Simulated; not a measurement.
Al₃In₄Sb₇: single-point calculation (part 2 of 2)

The same run, continued: Al₃In₄Sb₇ (slab, 14 atoms in the cell); DFT r2SCAN, scalar-relativistic, plane waves, PAW, no spin polarisation; cutoff 500 eV, 6×4×1 k-mesh, Gaussian smearing of 0.05 eV. The structure derives from a Materials Project entry. It belongs to a series of runs on one base structure; here: (1 0 0) slab cut from the bulk.

Geometry of the input (Å; fractional positions):
```
4.4979  0.0000  0.0000
0.0000  6.3580  0.0000
0.0000  0.0000  28.4936
In 0.5000  0.5000  0.2632
Sb 0.0000  0.2330  0.2632
Al 0.0000  0.0000  0.3421
Sb 0.5000  0.7670  0.3421
In 0.5000  0.5000  0.4211
Sb 0.0000  0.2330  0.4211
Al 0.0000  0.0000  0.5000
Sb 0.5000  0.7670  0.5000
In 0.5000  0.5000  0.5789
Sb 0.0000  0.2330  0.5789
Al 0.0000  0.0000  0.6579
Sb 0.5000  0.7670  0.6579
In 0.5000  0.5000  0.7368
Sb 0.0000  0.2330  0.7368
```

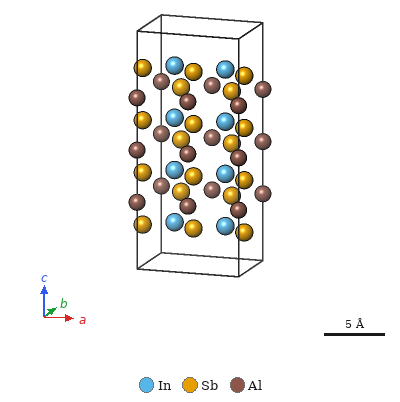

*The input geometry (spheres-only view of the 2 × 1 repeat of the cell, with the vacuum cut short, seen slightly off an axis). An atom can appear more than once, as a periodic image.*

## Output, continued
```
--- Forces (eV/Å), atoms counted from 1 ---
  atom   1  In     0.00000000    -0.80182392     0.97323930
  atom   2  Sb     0.00000000    -0.01208409    -0.92958636
  atom   3  Al     0.00000000     0.48472553     0.17546066
  atom   4  Sb     0.00000000     0.52883176    -0.37108237
  atom   5  In     0.00000000    -0.31311526     0.07476857
  atom   6  Sb     0.00000000    -0.05449165     0.07848061
  atom   7  Al     0.00000000     0.21443865     0.00000632
  atom   8  Sb     0.00000000     0.12148161    -0.00000448
  atom   9  In     0.00000000    -0.31312611    -0.07476386
  atom  10  Sb     0.00000000    -0.05448762    -0.07848744
  atom  11  Al     0.00000000     0.48471522    -0.17546408
  atom  12  Sb     0.00000000     0.52883450     0.37108849
  atom  13  In     0.00000000    -0.80181655    -0.97324558
  atom  14  Sb     0.00000000    -0.01207995     0.92958966
  max |Σ_I F_I| component: 2.12e-6 eV/Å
--- Stress (GPa, compression-positive) ---
       -0.115509       0.000000       0.000000
        0.000000      -0.332232      -0.000002
        0.000000      -0.000002       0.094628
  P = ⅓ Tr σ = -0.1177 GPa (-1.177 kbar)
--- Band table (eV; the first three rows and the last of 12) ---
  k-point 0: bands = ["-27.6553", "-27.6553", "-27.6484", "-27.6483", "-27.6415", "-27.6377", "-27.6221", "-27.6221", "-27.6099", "-27.6099", "-27.6093", "-27.6067", "-27.6000", "-27.6000", "-27.5971", "-27.4699", "-27.4699", "-27.4632", "-27.4626", "-27.4438", "-27.4434", "-27.4308", "-27.4301", "-27.4298", "-27.4294", "-27.0688", "-27.0688", "-27.0680", "-27.0680", "-26.9577", "-26.9577", "-26.9512", "-26.9512", "-26.9183", "-26.9183", "-13.6237", "-13.6237", "-13.6130", "-13.6128", "-13.5576", "-13.5576", "-13.5266", "-13.5161", "-13.5118", "-13.4819", "-13.4644", "-13.4642", "-13.4639", "-13.4635", "-13.4468", "-13.4468", "-13.4139", "-13.4112", "-13.4082", "-13.4036", "-9.3506", "-8.9980", "-8.4966", "-7.9179", "-7.5196", "-7.2804", "-7.2546", "-4.2033", "-3.9951", "-3.5742", "-3.0462", "-1.9041", "-1.5274", "-1.4605", "-1.0204", "-0.6969", "-0.6413", "-0.4552", "-0.4000", "-0.0403", "0.1011", "0.6440", "0.9162", "1.2384", "1.2406", "1.4226", "1.5004", "1.5758", "1.9051", "2.6742", "3.2579", "3.4867", "3.6607", "3.7906", "4.0470", "4.2183", "4.7238", "4.7503", "4.8823", "4.9609", "5.3157", "5.4784", "5.4820", "5.5809", "5.8417"]
  k-point 1: bands = ["-27.6553", "-27.6553", "-27.6484", "-27.6483", "-27.6415", "-27.6377", "-27.6221", "-27.6221", "-27.6099", "-27.6099", "-27.6093", "-27.6067", "-27.6000", "-27.6000", "-27.5970", "-27.4699", "-27.4699", "-27.4632", "-27.4626", "-27.4438", "-27.4434", "-27.4308", "-27.4301", "-27.4298", "-27.4294", "-27.0688", "-27.0688", "-27.0680", "-27.0680", "-26.9577", "-26.9577", "-26.9512", "-26.9512", "-26.9183", "-26.9183", "-13.6237", "-13.6236", "-13.6135", "-13.6133", "-13.5577", "-13.5577", "-13.5275", "-13.5165", "-13.5122", "-13.4821", "-13.4646", "-13.4641", "-13.4638", "-13.4636", "-13.4468", "-13.4468", "-13.4133", "-13.4107", "-13.4082", "-13.4036", "-9.1619", "-8.8296", "-8.3804", "-7.9421", "-7.8797", "-7.5280", "-7.5028", "-3.8096", "-3.7349", "-3.4549", "-3.3171", "-2.5715", "-1.5151", "-0.8861", "-0.8794", "-0.5082", "-0.5068", "-0.3983", "-0.2456", "0.0391", "0.1778", "0.6647", "0.9104", "1.0153", "1.2327", "1.2374", "1.2940", "1.4150", "2.3358", "2.4062", "3.2723", "3.5043", "3.5168", "3.7088", "3.8203", "4.1603", "4.3436", "4.6182", "5.1392", "5.4839", "5.6230", "5.6545", "5.6930", "5.7611", "5.8450"]
  k-point 2: bands = ["-27.6553", "-27.6553", "-27.6484", "-27.6483", "-27.6415", "-27.6377", "-27.6221", "-27.6221", "-27.6099", "-27.6099", "-27.6094", "-27.6067", "-27.6000", "-27.6000", "-27.5970", "-27.4699", "-27.4699", "-27.4632", "-27.4626", "-27.4438", "-27.4434", "-27.4308", "-27.4301", "-27.4298", "-27.4294", "-27.0688", "-27.0688", "-27.0680", "-27.0680", "-26.9577", "-26.9577", "-26.9512", "-26.9512", "-26.9183", "-26.9183", "-13.6236", "-13.6236", "-13.6140", "-13.6137", "-13.5577", "-13.5577", "-13.5284", "-13.5169", "-13.5126", "-13.4822", "-13.4648", "-13.4640", "-13.4638", "-13.4637", "-13.4469", "-13.4469", "-13.4128", "-13.4102", "-13.4082", "-13.4036", "-8.6988", "-8.5409", "-8.4542", "-8.2695", "-8.1954", "-7.7146", "-7.6797", "-3.9819", "-3.5058", "-3.3280", "-2.6795", "-2.5287", "-2.1649", "-1.9004", "-0.1630", "-0.0161", "0.0000", "0.1353", "0.1720", "0.2351", "0.2883", "0.3964", "0.4810", "0.6969", "1.0870", "1.1119", "1.2429", "1.2901", "2.1576", "2.2101", "3.0461", "3.3611", "3.5418", "3.9157", "4.0343", "4.2162", "4.2558", "4.8220", "5.1808", "5.3070", "5.3129", "5.6863", "5.7772", "5.9542", "6.2049"]
  k-point 11: bands = ["-27.6545", "-27.6545", "-27.6477", "-27.6477", "-27.6414", "-27.6364", "-27.6229", "-27.6229", "-27.6109", "-27.6109", "-27.6104", "-27.6075", "-27.5976", "-27.5976", "-27.5945", "-27.4707", "-27.4706", "-27.4604", "-27.4598", "-27.4436", "-27.4432", "-27.4308", "-27.4305", "-27.4304", "-27.4291", "-27.0687", "-27.0687", "-27.0666", "-27.0666", "-26.9574", "-26.9574", "-26.9519", "-26.9519", "-26.9175", "-26.9175", "-13.6154", "-13.6153", "-13.5986", "-13.5985", "-13.5899", "-13.5899", "-13.5184", "-13.5167", "-13.5141", "-13.4971", "-13.4819", "-13.4690", "-13.4690", "-13.4512", "-13.4330", "-13.4324", "-13.4186", "-13.4132", "-13.4031", "-13.4024", "-8.0929", "-7.8600", "-7.8444", "-7.6024", "-7.5658", "-6.9276", "-6.8954", "-4.1208", "-4.0725", "-3.9165", "-3.8372", "-3.7932", "-3.7734", "-3.7655", "-1.4243", "-1.3127", "-1.2055", "-1.1422", "-0.6453", "-0.5689", "-0.4891", "-0.3269", "0.0582", "0.1031", "0.4102", "0.4395", "0.9889", "1.3296", "1.7509", "2.3372", "3.7866", "3.7970", "4.6740", "4.7087", "5.1832", "5.3687", "5.4200", "5.5264", "5.5273", "5.5938", "5.7597", "5.7814", "5.8912", "6.0404", "6.3148"]
```

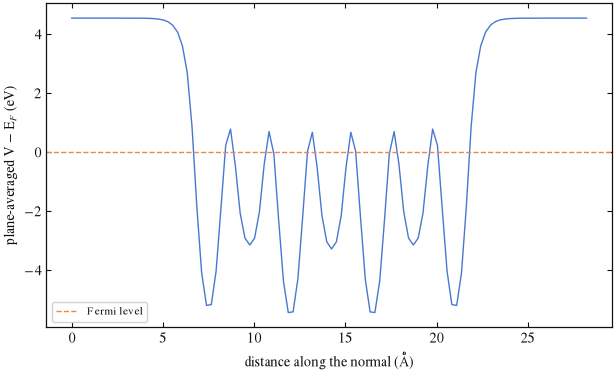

*Plane average of the electrostatic potential energy of an electron across the cell, from the Fermi level.*

The vacuum level lies 4.54 eV above the Fermi level.

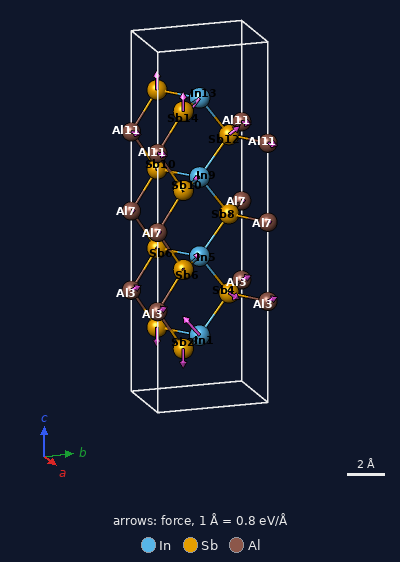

*Forces on the atoms as pink arrows (ball-and-stick view of the cell of the calculation, with the vacuum cut short, seen slightly off an axis; atoms are numbered from 1 in the order of the input).*

The largest act on In1, In13 (1.26 eV/Å); Sb2, Sb14 (0.93 eV/Å); Sb4, Sb12 (0.65 eV/Å); Al3, Al11 (0.52 eV/Å). The geometry is not a stationary point of this energy.

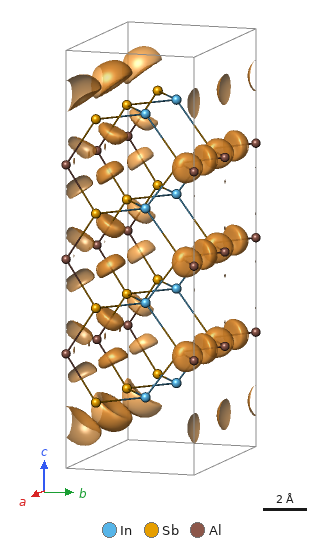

*Isosurface of the ELF at 0.75 (orange), seen slightly off an axis. Core shells and regions of very low density are left out. Sticks mark near contacts.*

Values along the shortest contacts: Al–Sb (2.69 Å): the ELF peaks at about 0.90 between the atoms, which marks a covalent bond. In–Sb (2.82 Å): the ELF peaks at about 0.65 between the atoms. Core electrons are frozen (PAW), so the fields are smoothed inside the atomic spheres.

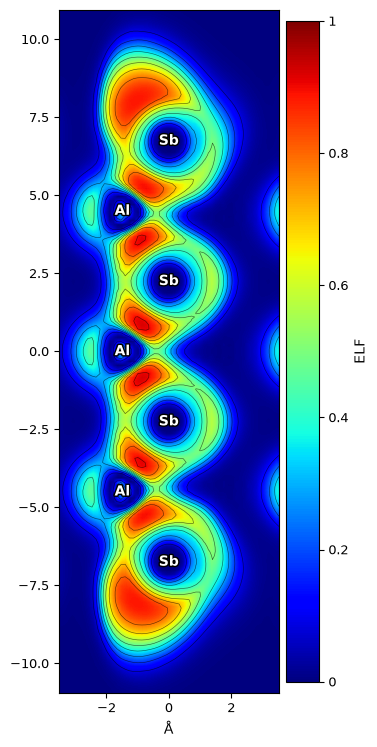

*ELF on the (100) plane of the calculation cell, a cut from vacuum to vacuum.*

Al–Sb (2.69 Å): the ELF peaks at about 0.90 between the atoms, as expected for localised, shared-pair bonding.

Cost: the r2SCAN single point behind this (14 atoms in its input) took 4.2 min of wall time on 2 threads of Intel Xeon at 2.5 GHz (Skylake/Cascade Lake), with a peak memory of 3 GiB. The command was `dft run input.yaml --threads 2 --pin off --max-ram 5120MiB --backend cpu --events-out ev --progress --plain --runs-dir out`. The host was shared, so the time is rough. The program was a development build.
